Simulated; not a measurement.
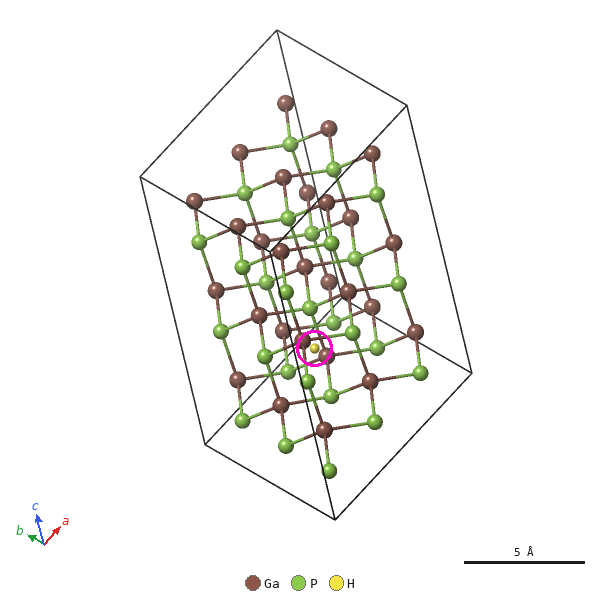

Shown here is a ball-and-stick view of the crystal, taken slightly off an axis. The supercell is outlined; an atom on or near a face, edge or corner is repeated at each equivalent position. The host is GaP, in a cell of 54 sites, and the cell is neutral. A ring marks the defect's site.

**Name the defect and give its surroundings.**

An interstitial hydrogen atom. It has no bonds drawn to it.

Method used: DFT PBE, scalar-relativistic, plane waves, PAW. It ran with a cutoff energy of 420 eV, Brillouin-zone sampling on a 1×1×1 mesh, Gaussian smearing of 0.01 eV, collinear spins.

**Does the calculation give a net moment?**

Yes, a net moment of 1.0 μB per cell in this solution.

The atoms were relaxed in the host's cell with DFT PBE, scalar-relativistic, plane waves, PAW.

Time and hardware: the PBE relaxation behind this (55 atoms in its input) took 72 s of wall time on 4 threads of Arm Neoverse V2, with a peak memory of 2.2 GiB. The machine was shared with other jobs. The program was a development build.
